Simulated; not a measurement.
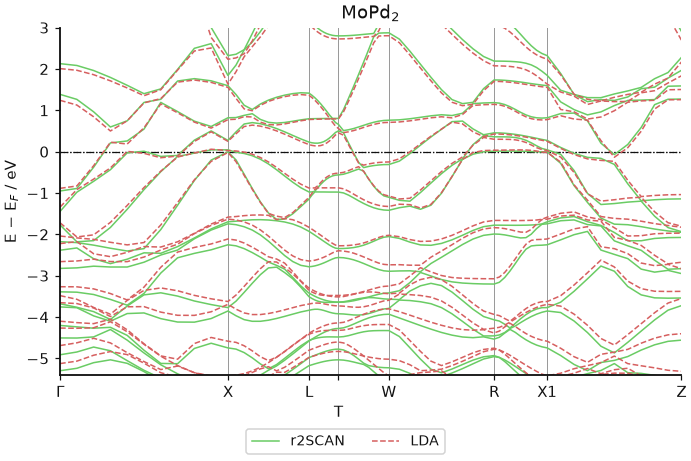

Band structures of MoPd2, space group Immm, 3 atoms in the primitive cell (a = 4.76 Å, b = 4.76 Å, c = 4.76 Å, α = 146.49°, β = 131.10°, γ = 60.59°), by two methods on the same cell. Each is counted from its own Fermi level.

> What changes from one method to the other?

Both give a metal. Levels within 1 eV of the Fermi level in either run differ by 0.05 eV on average and by 0.15 eV at most (between X1 and Z). Filled levels 1 to 5 eV under it lie 0.14 eV higher on average in LDA than in r2SCAN.

Settings. r2SCAN: all-electron LAPW, no spin polarisation, no spin-orbit coupling, 12×12×12 k mesh, Fermi-Dirac smearing of 0.05 eV. LDA: all-electron LAPW, no spin polarisation, no spin-orbit coupling, 12×12×12 k mesh, Fermi-Dirac smearing of 0.05 eV.

In reduced coordinates of the cell that was run, X is (−0.278, 0.278, 0.278), L is (−0.085, 0.085, 0.47), T is (0, 0, 0.5), W is (0.25, 0.25, 0.25), R is (0, 0.5, 0), X1 is (0.278, 0.722, −0.278) and Z is (0.5, 0.5, −0.5). The cell is at −1 GPa in r2SCAN and −11 GPa in LDA. The cell comes from a database of computed structures, and whether it is the stable form of this composition wasn't checked.

Wall time of the runs with 3 atoms in the input: LDA band structure, 3.3 min; r2SCAN band structure, 3.5 min. They ran on 2 threads of Intel Xeon at 2.5 GHz (Skylake/Cascade Lake). The times give a sense of scale, and aren't a controlled comparison. The hosts were shared with other jobs. The program was a development build.
